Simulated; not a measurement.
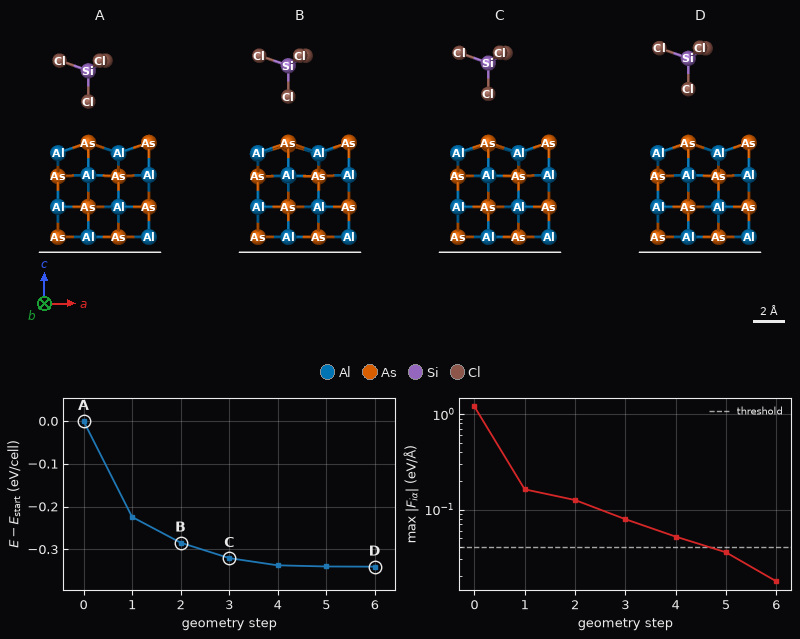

Frames of a constrained relaxation of a slab of composition Al$_{16}$SiAs$_{16}$Cl$_{4}$ (cut from the F-43m phase), marked on the history of the run. The picture is a ball-and-stick view of the cell of the calculation, outlined in the plane, without the vacuum (origin shifted), seen along the b axis.

Case: 1 SiCl4 a cell, donor, over a top As site. The slab is the (1 1 0) face of AlAs with SiCl4 on it. 16 atoms are held fixed.

Theory: DFT PBE+D3(BJ), scalar-relativistic, plane waves, PAW. Settings: plane-wave cutoff 420 eV; k-point mesh 2 × 2 × 1; occupations gaussian; smearing width 0.05 eV; no spin polarisation; dipole correction; atoms relaxed in a fixed cell; force threshold 0.04 eV/Å; at most 100 steps.

### Describe the path.

The largest move is that of a Cl atom, 0.85 Å along the normal (+c). By element the largest moves are Cl 0.85 Å, Si 0.83 Å, As 0.02 Å, Al 0.01 Å. The cell stays as it was. Near-neighbour distances that change, for instance: As–Cl 2.720 → 3.557 Å, Cl–Si 2.030 → 2.037 Å. After 6 geometry steps the energy has fallen by 0.341 eV per cell of the calculation. The largest force component goes from 1.2 to 0.018 eV/Å. From step 0 to 2: Si and Cl atoms move most (0.34 Å), energy −0.284 eV per cell of the calculation. From step 2 to 3: a Cl atom moves most (0.19 Å), energy −36.1 meV per cell of the calculation. From step 3 to 6: a Cl atom moves most (0.33 Å), energy −20.1 meV per cell of the calculation.

| step | E − E(0), meV/atom | largest force component, eV/Å |
| --- | --- | --- |
| 0 | 0.00 | 1.2058 |
| 1 | -6.06 | 0.1629 |
| 2 | -7.69 | 0.1259 |
| 3 | -8.66 | 0.0792 |
| 4 | -9.12 | 0.0520 |
| 5 | -9.19 | 0.0356 |
| 6 | -9.20 | 0.0177 |

Limits of the set-up: the periodic images lie only 8.0 Å apart, so the values are limited by the cell's size.

Time and hardware: the PBE+D3(BJ) relaxation behind this (37 atoms in its input) took 6.1 min (wall time) on 4 threads of Arm Neoverse V2, with a peak memory of 8.2 GiB. Command: `dft run input.yaml --threads 4 --pin off --max-ram 10240MiB --backend cpu --events-out ev --progress --plain --runs-dir out`. The host was shared, so the time is rough. The program was a development build.
